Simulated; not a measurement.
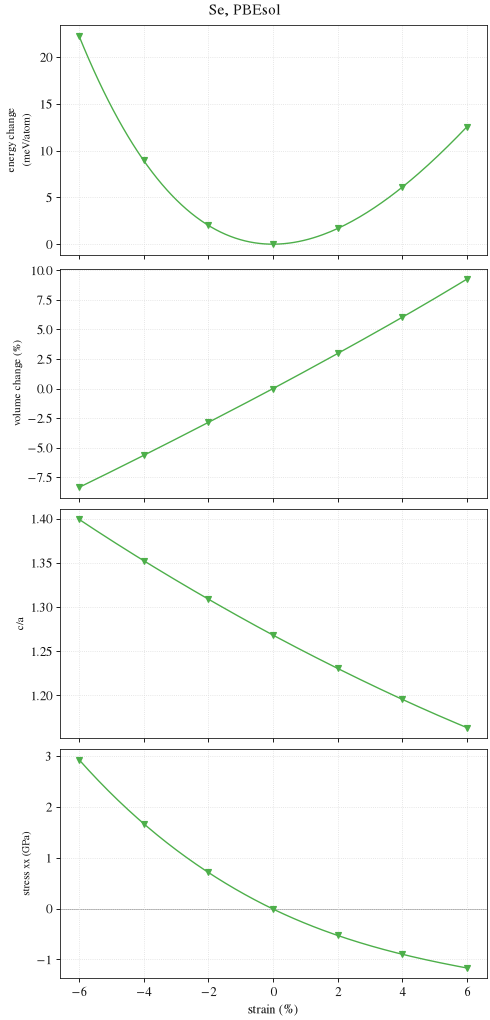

The figure shows the energy change, volume change, c/a and stress xx against strain for Se, space group P3_221 (No. 154).

Starting cell:
```yaml
crystal:
  lattice:
    - [4.03847, 0.00000, 0.00000]
    - [-2.01923, 3.49742, 0.00000]
    - [0.00000, 0.00000, 5.12146]
  atoms:
    - { symbol: Se, position: [0.24874, 0.00000, 0.16667] }
    - { symbol: Se, position: [0.00000, 0.24874, 0.83333] }
    - { symbol: Se, position: [0.75126, 0.75126, 0.50000] }
```

Computed with an electronic-structure code: energy, stress and cell of a relaxed crystal along a series of strains, atoms and what the cell freedom names relaxed within the symmetry; stress is positive in compression; plane waves with PAW datasets, Γ-centred k mesh; energies extrapolated to zero smearing. Level: PBEsol, no spin polarisation.

wave cutoff 420 eV; k mesh 12×12×8; occupations Gaussian; smearing width 0.02 eV; strain kind biaxial in the ab plane; cell freedom length and tilt of c free.

The stress yy equals the stress xx.

### Does the undistorted structure sit at the bottom of the curve?

Yes: the energy rises on both sides of the starting structure, which is therefore a minimum along this path.

### What does the volume change do across the range?

It rises from −8.36 % at strain −6 % to 9.27 % at 6 %.

Caveats: a crossing between the sampled k points may be missed; the gap is small or closes, and spin-orbit coupling could change it; narrow smearing for a metal.

The computed values:

```json
{"strain (%)": "-6", "energy change (meV/atom)": "22.28", "volume change (%)": "-8.36", "c/a": "1.3992", "stress xx (GPa)": "2.93"}
{"strain (%)": "-4", "energy change (meV/atom)": "8.95", "volume change (%)": "-5.65", "c/a": "1.3524", "stress xx (GPa)": "1.67"}
{"strain (%)": "-2", "energy change (meV/atom)": "2.01", "volume change (%)": "-2.86", "c/a": "1.3089", "stress xx (GPa)": "0.71"}
{"strain (%)": "0", "energy change (meV/atom)": "0.00", "volume change (%)": "0.00", "c/a": "1.2682", "stress xx (GPa)": "-0.01"}
{"strain (%)": "2", "energy change (meV/atom)": "1.68", "volume change (%)": "2.97", "c/a": "1.2305", "stress xx (GPa)": "-0.53"}
{"strain (%)": "4", "energy change (meV/atom)": "6.11", "volume change (%)": "6.04", "c/a": "1.1955", "stress xx (GPa)": "-0.90"}
{"strain (%)": "6", "energy change (meV/atom)": "12.57", "volume change (%)": "9.27", "c/a": "1.1635", "stress xx (GPa)": "-1.17"}
```

Wall times with 3 atoms in the input: PBEsol single point, 5.9 s on one thread of AMD EPYC 9R45 (Zen 5); PBEsol cell relaxation (6 runs), 3.2 to 4.3 min each on one thread of Arm Neoverse N1. Launch command: `dft run input.yaml --threads 1 --pin off --max-ram 2560MiB --backend cpu --events-out ev --progress --plain --runs-dir out`. Each time covers all that its run computed. The hosts were shared, so the times are rough. The program was a development build.
